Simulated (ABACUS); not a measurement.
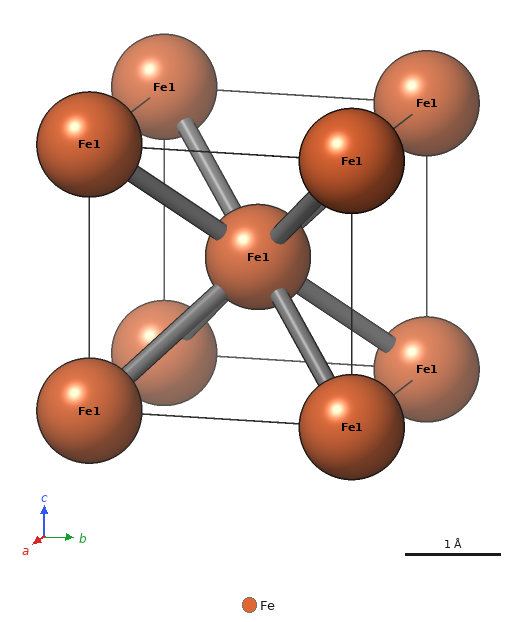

*The structure as given in the input (ball-and-stick view of the cell 2 times as large as that of the calculation, set on its symmetry axes, seen slightly off an axis; atoms are numbered from 1 in the order of the input).*

**Geometry relaxation, with input and output: Fe (part 1 of 3)**

Fe (Im-3m, 1 atom in the cell), computed with Kohn-Sham DFT of a periodic cell, RPBE, GBRV ultrasoft 1.5 PBE, spin-polarised (ABACUS 3.10.1).

The structure derives from an entry of the Crystallography Open Database.

## The program's output
```
ABACUS v3.10.1

               Atomic-orbital Based Ab-initio Computation at UStc

 ------------------------------------------------------------------------------------

 READING GENERAL INFORMATION
                           global_out_dir = OUT.Fe/
                           global_in_card = INPUT
                               pseudo_dir = ./
                              orbital_dir =
                                    DSIZE = 4
                                    GSIZE = 1

 READING UNITCELL INFORMATION
                                    ntype = 1
                  lattice constant (Bohr) = 1.88973
              lattice constant (Angstrom) = 1

 READING ATOM TYPE 1
                               atom label = Fe
                      L=0, number of zeta = 1
                      L=1, number of zeta = 1
                      L=2, number of zeta = 1
             number of atom for this type = 1
               magnetization of element 1 = 3

                        TOTAL ATOM NUMBER = 1
DIRECT COORDINATES
    atom                   x                   y                   z     mag                  vx                  vy                  vz
taud_Fe1            0.0000000000        0.0000000000        0.0000000000  3.0000        0.0000000000        0.0000000000        0.0000000000

                          Volume (Bohr^3) = 81.1065
                             Volume (A^3) = 12.0187

 Lattice vectors: (Cartesian coordinate: in unit of a_0)
               -1.443              +1.443              +1.443
               +1.443              -1.443              +1.443
               +1.443              +1.443              -1.443
 Reciprocal vectors: (Cartesian coordinate: in unit of 2 pi/a_0)
                   +0             +0.3465             +0.3465
              +0.3465                  +0             +0.3465
              +0.3465             +0.3465                  +0
 The esolver type has been set to : ksdft_pw

                PAO radial cut off (Bohr) = 10

 Read in pseudopotential file is fe_pbe_v1.5.uspp.F.UPF
                     pseudopotential type = US
          exchange-correlation functional = PBE
                 nonlocal core correction = 1
                        valence electrons = 16
                                     lmax = 2
                           number of zeta = 5
                     number of projectors = 6
                           L of projector = 0
                           L of projector = 0
                           L of projector = 1
                           L of projector = 1
                           L of projector = 2
                           L of projector = 2
 XC functional updated to : GGA_X_RPBE+GGA_C_PBE
          exchange-correlation functional = GGA_X_RPBE+GGA_C_PBE
     initial pseudo atomic orbital number = 13
 The readin total magnetization is 3

 SETUP THE ELECTRONS NUMBER
            electron number of element Fe = 16
      total electron number of element Fe = 16
            AUTOSET number of electrons:  = 16
                           occupied bands = 8
                                   NBANDS = 14
                                   NLOCAL = 9

%%%%%%%%%%%%%%%%%%%%%%%%%%%%%%%%%%%%%%%%%%%%%%%%%%%%%%%%%%%%%%%%%%%%%%%%%%%%%%%%%%%%%%%%%%%%%%%%%%%%%%%%%%
 Warning: the number of valence electrons in pseudopotential > 8 for Fe: [Ar] 3d6 4s2
 Pseudopotentials with additional electrons can yield (more) accurate outcomes, but may be less efficient.
 If you're confident that your chosen pseudopotential is appropriate, you can safely ignore this warning.
%%%%%%%%%%%%%%%%%%%%%%%%%%%%%%%%%%%%%%%%%%%%%%%%%%%%%%%%%%%%%%%%%%%%%%%%%%%%%%%%%%%%%%%%%%%%%%%%%%%%%%%%%%

 SETUP THE PLANE WAVE BASIS
 energy cutoff for charge/potential (unit:Ry) = 160
            fft grid for charge/potential = [ 20, 20, 20 ]
                        fft grid division = [ 1, 1, 1 ]
        big fft grid for charge/potential = [ 27, 27, 27 ]
                                     nbxx = 19683
                                     nrxx = 8000

 SETUP PLANE WAVES FOR CHARGE/POTENTIAL
                    number of plane waves = 2779
                         number of sticks = 265

 PARALLEL PW FOR CHARGE/POTENTIAL
     PROC   COLUMNS(POT)             PW
        1            265           2779
 --------------- sum -------------------
        1            265           2779
                            number of |g| = 57
                                  max |g| = 14.4075
                                  min |g| = 0

 energy cutoff for dense charge/potential (unit:Ry) = 320
      fft grid for dense charge/potential = [ 27, 27, 27 ]
                                     nrxx = 19683

 SETUP PLANE WAVES FOR dense CHARGE/POTENTIAL
                    number of plane waves = 7803
                         number of sticks = 535

 PARALLEL PW FOR dense CHARGE/POTENTIAL
     PROC   COLUMNS(POT)             PW
        1            535           7803
 --------------- sum -------------------
        1            535           7803
                            number of |g| = 112
                                  max |g| = 28.5749
                                  min |g| = 0

----------- Double Check Mixing Parameters Begin ------------
mixing_type: broyden
mixing_beta: 0.4
mixing_gg0: 1
mixing_gg0_min: 0.1
mixing_beta_mag: 1.6
mixing_gg0_mag: 0
mixing_ndim: 8
----------- Double Check Mixing Parameters End ------------

 LATTICE VECTORS: (CARTESIAN COORDINATE: IN UNIT OF A0)
               -1.443              +1.443              +1.443
               +1.443              -1.443              +1.443
               +1.443              +1.443              -1.443
                       right hand lattice = 1
                                   NORM_A = 2.49935
                                   NORM_B = 2.49935
                                   NORM_C = 2.49935
                           ALPHA (DEGREE) = 109.471
                           BETA  (DEGREE) = 109.471
                           GAMMA (DEGREE) = 109.471

 The lattice vectors have been changed (STRU_SIMPLE.cif)

(for optimal symmetric configuration:)
                             BRAVAIS TYPE = 2
                     BRAVAIS LATTICE NAME = 02. Cubic I (body-centered)
                                    ibrav = 2
                                    IBRAV = 2
                                  BRAVAIS = BODY CENTERED CUBIC
                       LATTICE CONSTANT A = 2.886
Original cell was already a primitive cell.
                        ROTATION MATRICES = 48
              PURE POINT GROUP OPERATIONS = 48
                   SPACE GROUP OPERATIONS = 48
                              POINT GROUP = O_h
               POINT GROUP IN SPACE GROUP = O_h

 SETUP K-POINTS
                                    nspin = 2
                   Input type of k points = Monkhorst-Pack(Gamma)
                                   nkstot = 1000
                       right hand lattice = 1
(for reciprocal lattice: )
                             BRAVAIS TYPE = 3
                     BRAVAIS LATTICE NAME = 03. Cubic F (face-centered)
                                    ibrav = 3
                       right hand lattice = 1
(for k-lattice: )
                             BRAVAIS TYPE = 3
                     BRAVAIS LATTICE NAME = 03. Cubic F (face-centered)
                                    ibrav = 3
                       right hand lattice = 1
                        ROTATION MATRICES = 48
                               nkstot_ibz = 47
K-POINTS REDUCTION ACCORDING TO SYMMETRY
     IBZ    DIRECT_X    DIRECT_Y    DIRECT_Z  WEIGHT  ibz2bz
       1  0.00000000  0.00000000  0.00000000  0.0010       0
       2 -0.10000000  0.10000000  0.00000000  0.0120       1
       3 -0.20000000  0.20000000  0.00000000  0.0120       2
       4 -0.30000000  0.30000000  0.00000000  0.0120       3
       5 -0.40000000  0.40000000  0.00000000  0.0120       4
       6  0.50000000  0.50000000  0.00000000  0.0060       5
       7  0.10000000  0.10000000 -0.20000000  0.0240      11
       8 -0.10000000 -0.20000000  0.30000000  0.0480      12
       9 -0.40000000  0.30000000  0.10000000  0.0480      13
      10  0.50000000  0.40000000  0.10000000  0.0480      14
      11 -0.20000000 -0.20000000  0.40000000  0.0240      22
      12  0.50000000  0.30000000  0.20000000  0.0480      23
      13  0.40000000  0.40000000  0.20000000  0.0240      24
      14  0.40000000  0.30000000  0.30000000  0.0240      33
      15 -0.10000000 -0.10000000  0.30000000  0.0080     111
      16 -0.10000000 -0.20000000  0.40000000  0.0240     112
      17  0.50000000  0.30000000  0.10000000  0.0240     113
      18  0.40000000  0.40000000  0.10000000  0.0120     114
      19 -0.10000000  0.10000000  0.10000000  0.0060     119
      20  0.50000000  0.20000000  0.20000000  0.0240     122
      21  0.40000000  0.30000000  0.20000000  0.0480     123
      22 -0.20000000  0.20000000  0.10000000  0.0240     128
      23  0.30000000  0.30000000  0.30000000  0.0080     133
      24 -0.30000000  0.30000000  0.10000000  0.0240     137
      25 -0.30000000  0.20000000  0.20000000  0.0240     138
      26 -0.40000000  0.40000000  0.10000000  0.0240     146
      27 -0.40000000  0.30000000  0.20000000  0.0480     147
      28  0.50000000  0.50000000  0.10000000  0.0120     155
      29  0.50000000  0.40000000  0.20000000  0.0480     156
      30  0.50000000  0.30000000  0.30000000  0.0240     157
[... 17 further k points ...]

                               nkstot now = 47
[... K-POINTS DIRECT COORDINATES: 47 rows ...]

           k-point number in this process = 12
       minimum distributed K point number = 11
[... stars of the k points ...]
                             nks(nspin=2) = 24
                          nkstot(nspin=2) = 94

[... K-POINTS CARTESIAN COORDINATES: 24 rows ...]

[... K-POINTS DIRECT COORDINATES: 24 rows ...]

 SETUP PLANE WAVES FOR WAVE FUNCTIONS
     energy cutoff for wavefunc (unit:Ry) = 40
              fft grid for wave functions = [ 20, 20, 20 ]
                    number of plane waves = 627
                         number of sticks = 99

 PARALLEL PW FOR WAVE FUNCTIONS
     PROC   COLUMNS(POT)             PW
        1             99            627
 --------------- sum -------------------
        1             99            627

 SETUP NONLOCAL PSEUDOPOTENTIALS IN PLANE WAVE BASIS
 Fe non-local projectors:
 projector 1 L=0
 projector 2 L=0
 projector 3 L=1
 projector 4 L=1
 projector 5 L=2
 projector 6 L=2
      TOTAL NUMBER OF NONLOCAL PROJECTORS = 18

 Init Non-Local PseudoPotential table :
 Init Non-Local-Pseudopotential done.

                                     npwx = 369

 Make real space PAO into reciprocal space.
       max mesh points in Pseudopotential = 683
     dq(describe PAO in reciprocal space) = 0.01
                                    max q = 1272

 number of pseudo atomic orbitals for Fe is 5
WARNING: norm of atomic wavefunction # 4 of atomic type Fe is 0.999999, renormalized
WARNING: norm of atomic wavefunction # 5 of atomic type Fe is 0.999923, renormalized

 -------------------------------------------
 STEP OF RELAXATION : 1
 -------------------------------------------
                                 init_chg = atomic

 PW ALGORITHM --------------- ION=   1  ELEC=   1--------------------------------

          total magnetism (Bohr mag/cell) = 2.07629
       absolute magnetism (Bohr mag/cell) = 2.08038
                        nelec for spin up = 9.03814
                      nelec for spin down = 6.96186

 Density error is 2.33172908155
                          Error Threshold = 0.01
----------------------------------------------------------
     Energy           Rydberg                 eV
----------------------------------------------------------
 E_KohnSham     -249.7319896097      -3397.7780315684
 E_Harris       -272.0131931222      -3700.9293576370
 E_Fermi        1.6306398258         22.1859930173
----------------------------------------------------------

 PW ALGORITHM --------------- ION=   1  ELEC=   2--------------------------------
          total magnetism (Bohr mag/cell) = 2.10375690159
       absolute magnetism (Bohr mag/cell) = 2.15630700105
                        nelec for spin up = 9.0518784508
                      nelec for spin down = 6.9481215492

 Density error is 0.442421491191
                          Error Threshold = 0.01
----------------------------------------------------------
     Energy           Rydberg                 eV
----------------------------------------------------------
 E_KohnSham     -250.3231389011      -3405.8210303008
 E_Harris       -241.4918193398      -3285.6647634075
 E_Fermi        1.1156864495         15.1796928951
----------------------------------------------------------

 PW ALGORITHM --------------- ION=   1  ELEC=   3--------------------------------
          total magnetism (Bohr mag/cell) = 2.16435555981
       absolute magnetism (Bohr mag/cell) = 2.2982245954
                        nelec for spin up = 9.08217777991
                      nelec for spin down = 6.91782222009

 Density error is 0.00241992269719
                          Error Threshold = 0.00276513431995
----------------------------------------------------------
     Energy           Rydberg                 eV
```

Timing: the RPBE cell relaxation behind this needed 18 s of wall time on 4 MPI ranks of AMD EPYC 7R13 (Zen 3). The host was shared with other jobs.
